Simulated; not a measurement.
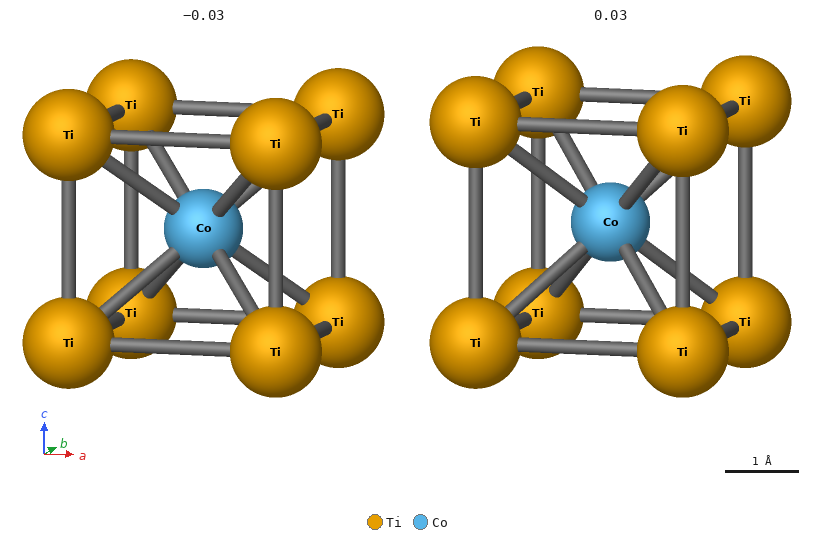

Crystalline TiCo (set up in Pm-3m), under strain along c alone (the other axes held, atoms fixed by symmetry), with energies (extrapolated to zero smearing) counted from the relaxed crystal, which is the row at zero. The picture shows the first and the last member. The picture is a ball-and-stick view of the cell of the calculation, seen slightly off an axis.

Computed with an electronic-structure code: DFT PBE, scalar-relativistic, plane waves, PAW. Settings: plane-wave cutoff 420 eV; k-point mesh 18 × 18 × 18; occupations gaussian; smearing width 0.1 eV; collinear spin.

| strain | energy (meV/atom) | a (Å) | c (Å) |
| --- | --- | --- | --- |
| −0.03 | 10.33 | 2.986 | 2.896 |
| −0.02 | ? | ? | ? |
| −0.01 | 1.06 | 2.986 | 2.956 |
| 0.0 | 0.00 | 2.986 | 2.986 |
| 0.01 | 1.12 | 2.986 | 3.015 |
| 0.02 | 4.21 | 2.986 | 3.045 |
| 0.03 | 9.16 | 2.986 | 3.075 |

Fill in the missing row.

A parabola through three neighbouring rows (−0.03, −0.01, 0.0) gives, with Lagrange weights, (0.3333)(10.33) + (1.0000)(1.06) + (−0.3333)(0.00) = 4.50 meV/atom. The calculation gives 4.49 meV/atom (a = 2.986 Å, c = 2.926 Å). The estimate is 0.01 meV/atom too high. From the first member to the last: Co–Co 2.896 → 3.075 Å, Ti–Ti 2.896 → 3.075 Å, Co–Ti 2.560 → 2.612 Å.

The whole series:

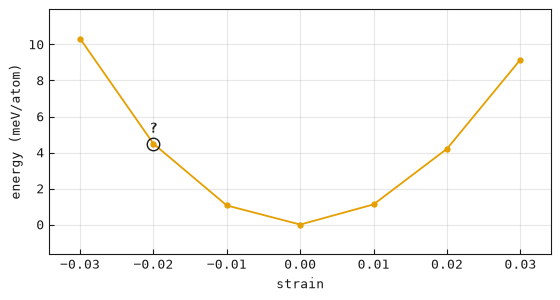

The cells carry a magnetic moment (0.9 to 1.0 μB per cell, summed over the sites, first to last member); only the order that this cell allows was tried.

Run times: 7 of the runs behind this (PBE single point; inputs of 2 atoms) needed 12 to 59 s of wall time each (median 56 s), on one thread of Intel Xeon 6975P-C (Granite Rapids) or Intel Xeon Platinum 8259CL (Skylake/Cascade Lake). Launch command: `dft run input.yaml --threads 1 --pin off --max-ram 2560MiB --backend cpu --events-out ev --progress --plain --runs-dir out`. The hosts were shared, and the program was a development build.
